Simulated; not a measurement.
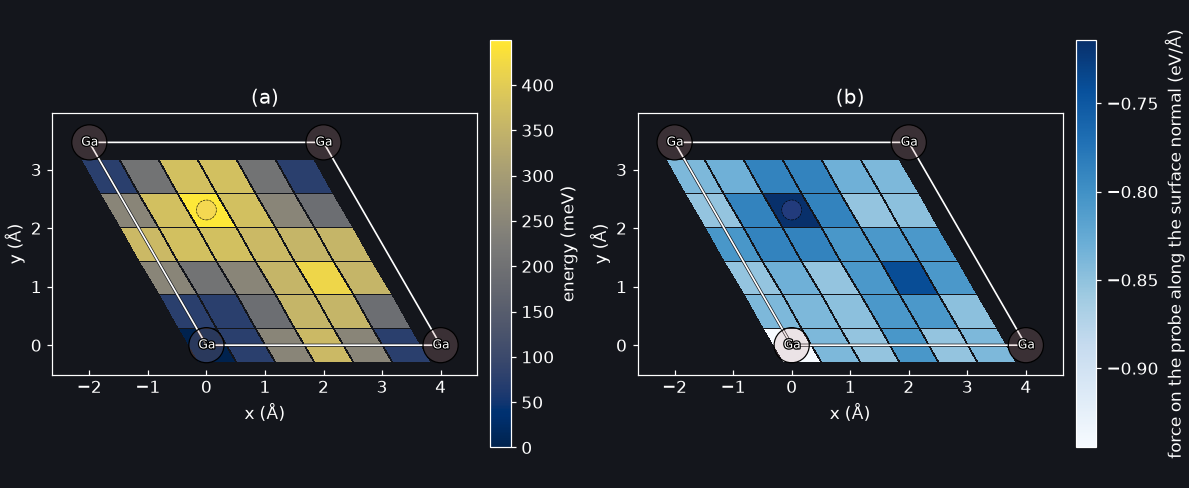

Cu on a GaAs(001) slab cut from the P6_3mc phase, its upper half relaxed before the scan (8 atoms of substrate and one adsorbate in a 1 × 1 cell). Cu is moved over the surface cell at a fixed height above a rigid substrate; the origin of the map has the adsorbate above Ga8; the height is held at 2.80 Å. Places are given modulo a cell vector. The map is drawn in real space over the plane of the surface. The scan uses a 6 × 6 grid; 10 points were computed and 26 follow by symmetry. Energies are in meV, from the lowest grid point. With one adsorbate in each 1 × 1 cell, its nearest image is 4.0 Å away, so neighbouring adsorbates interact. At a fixed height the lowest place need not be the adsorption site. Theory: DFT PBE+D3(BJ), scalar-relativistic, plane waves, PAW. Settings: cutoff 420 eV, k-mesh 9×9×1, gaussian smearing 0.05 eV, spin-polarised.

Panel (a) is the energy and panel (b) the computed force on the probe along the surface normal on the same grid.

In the figure: one coloured cell a grid point, labelled circles for the atoms of the top layer and small ones for the second layer, the outline of one cell of the plane.

### How does the force on the probe along the surface normal vary over the map, and what is it at the lowest grid point?

It runs from −0.94 eV/Å at the top site over a surface Ga atom, (0/6, 0/6) of the cell vectors to −0.71 eV/Å at a threefold hollow over a second-layer As atom, (2/6, 4/6) of the cell vectors. At the lowest grid point, the top site over a surface Ga atom, (0/6, 0/6) of the cell vectors, it is −0.94 eV/Å.

PAW datasets: the set soft_1.

Cost: the run behind this (9 atoms in its input) needed 31 min of wall time on 4 threads of Arm Neoverse V1. Launch command: `dft run input.yaml --threads 4 --pin off --max-ram 12288MiB --backend cpu --events-out ev --progress --plain --runs-dir out`. The host was shared with other jobs. The program was a development build.
